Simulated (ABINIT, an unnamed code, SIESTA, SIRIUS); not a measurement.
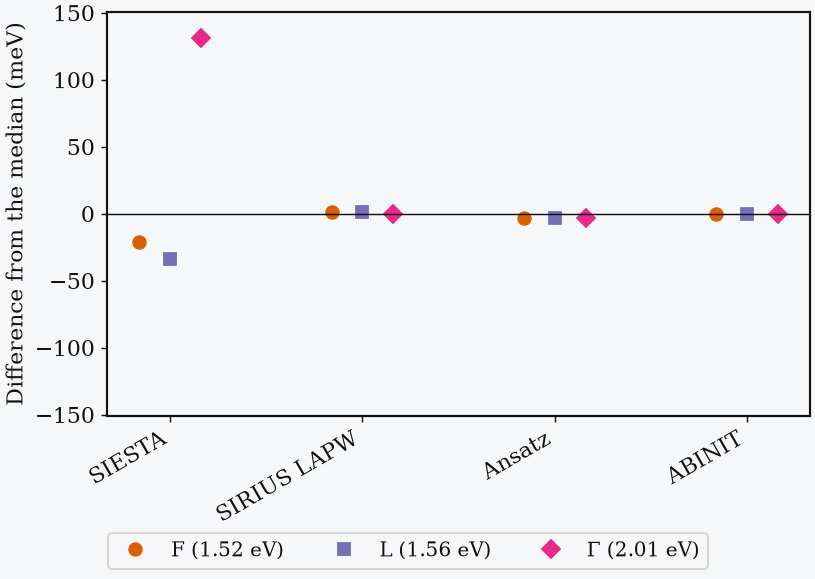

Lowest conduction level at each named k point, counted from the valence-band top at Z, for MoS₂, space group R3m, 3 atoms in the primitive cell; a = 3.160 Å, c = 18.450 Å (hexagonal axes). Four programs ran PBEsol (no spin polarisation, no spin-orbit coupling) on the same cell and 10×10×10 k mesh. The plot shows each result less the median of the plane-wave and all-electron runs, which the legend gives. In reduced coordinates of the cell that was run, F is (0.5, 0.5, 0), L is (0.5, 0, 0) and Z is (0.5, 0.5, 0.5). The smallest gap over all k points computed is less than these values: 0.91 eV in the unnamed code, from the valence top at Z to the conduction bottom at (0, 0.2, −0.2) in reduced coordinates.

Q: How well do the programs agree?

A: The plane-wave and all-electron programs (unnamed code, ABINIT and SIRIUS LAPW) agree within 5 meV at these points. SIESTA departs by up to +131 meV (at Γ).

| program | kind | valence electrons | F (eV) | L (eV) | Γ (eV) |
| --- | --- | --- | --- | --- | --- |
| SIESTA | local basis | 26 | 1.496 | 1.529 | 2.141 |
| SIRIUS LAPW | all-electron | – | 1.518 | 1.564 | 2.010 |
| unnamed code | plane waves | 26 | 1.514 | 1.560 | 2.007 |
| ABINIT | plane waves | 26 | 1.517 | 1.563 | 2.010 |

Settings. PseudoDojo 0.4 standard (PBEsol files), Fermi-Dirac smearing of 0.05 eV (SIESTA 5.4.2). all-electron FP-LAPW, Fermi-Dirac smearing of 0.05 eV (SIRIUS). Unnamed-code PAW, 420 eV cutoff, Fermi-Dirac smearing of 0.05 eV (unnamed code). PseudoDojo NC SR PBEsol v0.4.1 standard, 1088 eV cutoff, Fermi-Dirac smearing of 0.05 eV (ABINIT).

Spin-orbit coupling is left out, which matters for Mo. LDA, GGA and most meta-GGA functionals understate gaps. The unnamed code: the PAW data sets were made with another functional. SIESTA: the basis of atomic orbitals isn't converged, which shifts gaps and empty levels.

Wall times with 3 atoms in the input: PBEsol single point in the unnamed code, 11 s, on one thread. The hosts were shared, and the unnamed code was a development build.
